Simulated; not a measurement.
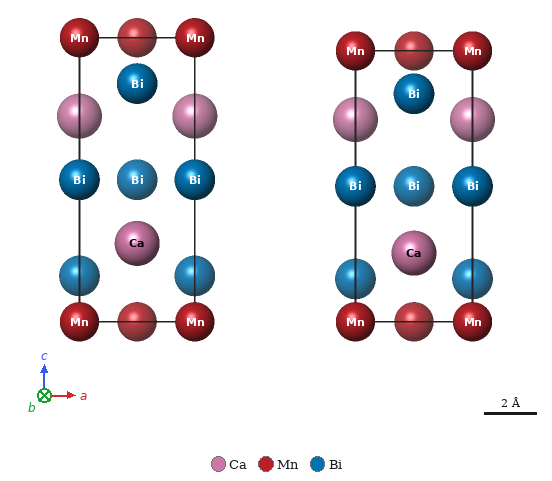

Two geometries of crystalline CaMnBi2 (built on the database type), drawn at one scale. One is the start of a relaxation, the other its converged end. A spheres-only model of the cell of the calculation, seen along the b axis.

These are results of DFT PBE, scalar-relativistic, plane waves, PAW, not measurements. (plane-wave cutoff 420 eV; k-point mesh 8 × 8 × 4; occupations gaussian; smearing width 0.1 eV; collinear spin; cell and atoms relaxed; force threshold 0.01 eV/Å; at most 80 steps)

Which geometry has the lower energy?

The right one is the relaxed one. Case: structure reported for this formula (P4/nmm, No. 129). After 5 accepted moves (6 points after the start) the energy has fallen by 18.1 meV per atom. The largest force component goes from 0.52 to 0.00047 eV/Å. Pressure: 0.26 GPa at the start and 0.00 GPa at the end. At 1 point the geometry stayed and the basis and grid were re-selected for the new cell (energy shift of 0.1 meV per atom at most each time). The largest moves relative to the cell, 0.24 Å, are those of Ca atoms. Largest moves by element: Ca 0.24 Å, Bi 0.03 Å. Mn stays in place. Cell: a = b 4.500 → 4.565 Å (+1.4 %), c 11.080 → 10.565 Å (−4.7 %). Volume −1.9 %. Some distances before and after: Ca–Mn 3.797 → 3.518 Å, Bi–Ca 3.350 → 3.463 Å, Bi–Bi 3.182 → 3.228 Å, Bi–Mn 2.875 → 2.829 Å. The space group stays P4/nmm (No. 129). The run may lie on a higher electronic state than the lowest, so the end point isn't shown to be the ground-state structure. Cost: 14 min on 1 thread of Oxide Virtual Turin-like Processor (Zen 5), with other jobs on the host, peak memory 1.2 GiB.
